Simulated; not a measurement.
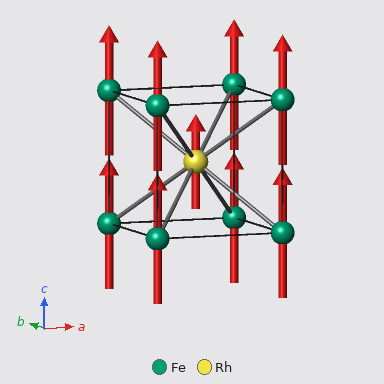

This ball-and-stick model is shown slightly off an axis. The outline marks the simulation cell. Arrows are the site magnetic moments above 0.25 μB; longer means larger, and red and blue are up and down (without spin-orbit coupling the axis itself is arbitrary).

This is the state reached for FeRh. All computed values are from DFT PBE, scalar-relativistic, plane waves, PAW. Settings: 420 eV cutoff, a 14×14×14 k-point grid, Gaussian smearing of 0.1 eV, collinear spins.

Describe the spin arrangement.

Answer. Ferromagnetic (within this cell). Site moments: 1 Fe +3.2 μB and 1 Rh +1.0 μB. The net spin moment of the whole cell is 4.2 μB.

The structure was taken from a structure listed in the Materials Project, with elements exchanged, so it need not be a known form of the compound. What is shown is the relaxed result from DFT PBE, scalar-relativistic, plane waves, PAW.

Time and hardware: the PBE cell relaxation behind this (2 atoms in its input) needed 37 s on one thread (processor not recorded). The program was a development build.
